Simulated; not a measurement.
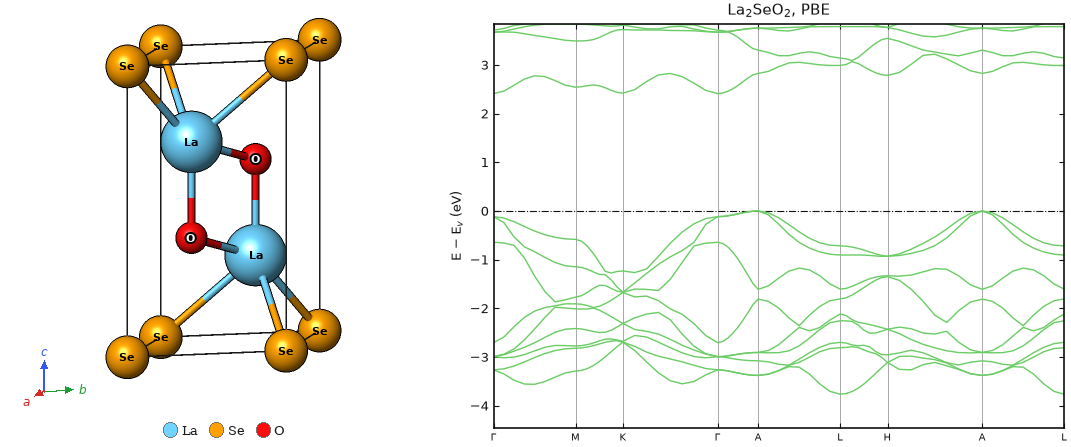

Band structure of La2SeO2, space group P-3m1 (No. 164), 5 atoms in the cell, beside the structure. DFT, PBE, PAW with the program's default frozen-core files, scalar-relativistic, no spin polarisation, 6×6×3 k mesh, 420 eV cutoff, Fermi-Dirac smearing of 0.03 eV. Energies are counted from the top of the valence band. The path runs straight from each named point to the next.

The material is gapped. The gap along this path is 2.41 eV and indirect, from the valence-band top at A to the conduction-band bottom at Γ; the smallest direct gap is 2.53 eV, at Γ. Two bands meet at the valence-band top at A: it is doubly degenerate (spin aside). The top valence band spans 1.3 eV and the lowest conduction band 0.8 eV. The direct gaps are 3.72 eV at H, 3.13 eV at M and 2.82 eV at A.

The atoms aren't at rest in this cell (largest force 0.3 eV/Å), so the relaxed material can differ.

Timing: the run behind this (5 atoms in its input) needed 30 s (wall time) on 2 threads (processor not recorded). The program was a development build.
